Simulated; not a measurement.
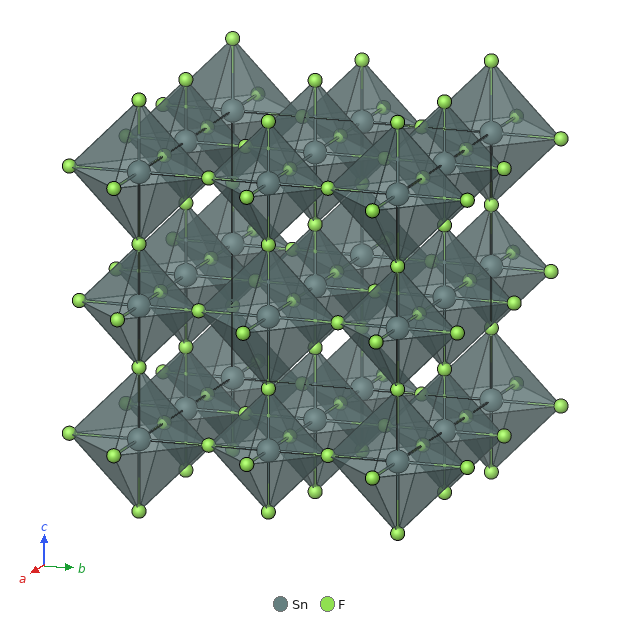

The crystal in a polyhedral representation, seen slightly off an axis. The parallelepiped is the conventional unit cell. Some neighbours outside the box are added.

SnF3, space group Fm-3m (No. 225), a = 8.62 Å, b = 8.62 Å, c = 8.62 Å, α = 90.00°, β = 90.00°, γ = 90.00°.

The numbers come from an electronic-structure code, DFT PBE, scalar-relativistic, plane waves, PAW, using plane waves to 420 eV, k-points about 0.21 Å⁻¹ apart, Gaussian smearing of 0.02 eV, no spin polarisation.

### What does the calculation say: metal or gapped?

A semiconductor at this level, with a gap of 2.49 eV on the k-mesh (the true edges may lie between mesh points, so the gap can be somewhat smaller).

The model was built from a structure based on an entry of the Crystallography Open Database. The cell was then strained or its atoms displaced on purpose. The atoms were relaxed in a fixed cell with DFT PBE, scalar-relativistic, plane waves, PAW.

Run time: the PBE relaxation behind this (8 atoms in its input) took 14 s of wall time on one thread of AMD EPYC 7R43 (Zen 3), with a peak memory of 0.5 GiB. The host was shared, and the program was a development build.
